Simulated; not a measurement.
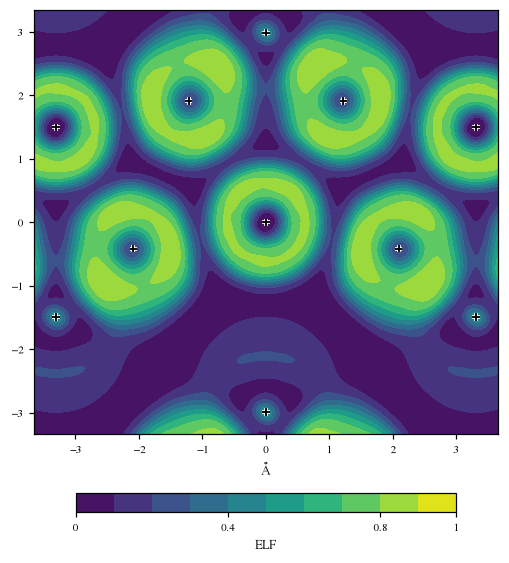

The ELF on a plane through atoms (crosses mark nuclei in the plane).

Level of theory: DFT PBEsol, scalar-relativistic, plane waves, PAW.

Candidates:
A. Ba₆Ti₅AsO₁₈ (cell with a defect), a = 6.92 Å, b = 6.92 Å, c = 8.95 Å, α = 74.90°, β = 74.90°, γ = 69.66°. The program warned that a starting moment wasn't kept; spin-polarised, but the moments vanished.
B. BaTiO₃, a = 3.95 Å, b = 5.66 Å, c = 5.68 Å, α = 90.00°, β = 90.00°, γ = 90.00°. Space group Amm2; a cell that goes back to a database of computed crystals (as listed there, or changed since), not necessarily the ambient phase; computed without spin polarisation.
C. ZrSiO₄, a = 6.62 Å, b = 6.62 Å, c = 5.98 Å, α = 90.00°, β = 90.00°, γ = 90.00°. Space group I4₁/amd; a cell that goes back to a database of computed crystals (as listed there, or changed since), not necessarily the ambient phase.

Question: Which candidate gave the map?

Answer: Candidate C: ZrSiO₄ on the (100) plane of the conventional cell, which holds Zr, Si and O. Si–O (1.63 Å): the ELF peaks at about 0.85 between the atoms: a shared but strongly polarised pair. Zr–O (2.13 Å): the ELF peaks at about 0.85 in the valence shell of O, 0.6 Å from its nucleus, and drops to about 0.20 between the two atoms; no shared electron pair shows on this line.

Wall times: PBEsol cell relaxation (2 runs, 5 to 12 atoms), 15 to 21 s each; PBEsol relaxation (30 atoms), 86 s. They ran on 8 threads of Arm Neoverse V1 or Arm Neoverse V2. Launch command: `dft run input.yaml --threads 8 --pin off --max-ram 16384MiB --backend cpu --events-out ev --progress --plain --runs-dir out`. This isn't a like-for-like benchmark. The hosts were shared, so the times are rough. The program was a development build.
